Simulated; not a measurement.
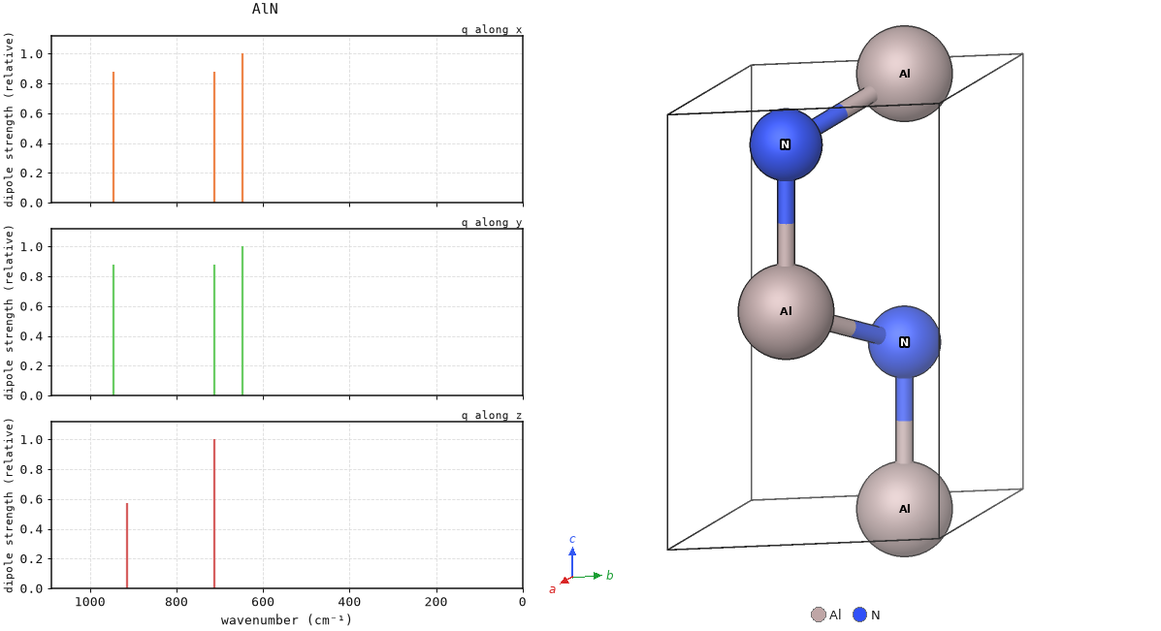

The plot gives the computed polar optical modes, transverse and longitudinal, for each direction of approach to the zone centre for AlN, space group P6_3mc (No. 186). Each panel is scaled to its strongest line. The conventional cell is drawn beside the plot.

Starting cell:
```yaml
crystal:
  lattice:
    - [3.06649, 0.00000, 0.00000]
    - [-1.53324, 2.65565, 0.00000]
    - [0.00000, 0.00000, 4.88820]
  atoms:
    - { symbol: Al, position: [0.33333, 0.66667, 0.00092] }
    - { symbol: Al, position: [0.66667, 0.33333, 0.50092] }
    - { symbol: N, position: [0.33333, 0.66667, 0.38408] }
    - { symbol: N, position: [0.66667, 0.33333, 0.88408] }
```

Computed with an electronic-structure code: optical phonons of an insulator on the approach to the zone centre along x, y and z with the field of polar modes, imaginary frequencies are negative; plane waves with PAW datasets. Level: PBEsol, no spin polarisation.

wave cutoff 420 eV; k mesh 12×12×6; occupations fixed; pressure 11 GPa.

> Where do the polar lines stronger than 2 % of the strongest lie for each direction?

Along x the polar lines lie at 646.7, 712.1, 945.3 cm⁻¹; along y the polar lines lie at 646.7, 712.1, 945.3 cm⁻¹; along z the polar lines lie at 712.1, 914.4 cm⁻¹.

The PBEsol phonon run behind this needed 66 s (wall time) on one thread of Intel Xeon 6975P-C (Granite Rapids), with a peak memory of 0.79 GiB. The command was `dft run input.yaml --threads 1 --pin off --max-ram 3072MiB --backend cpu --events-out ev --progress --plain --runs-dir out`. The host was shared, and the program was a development build.
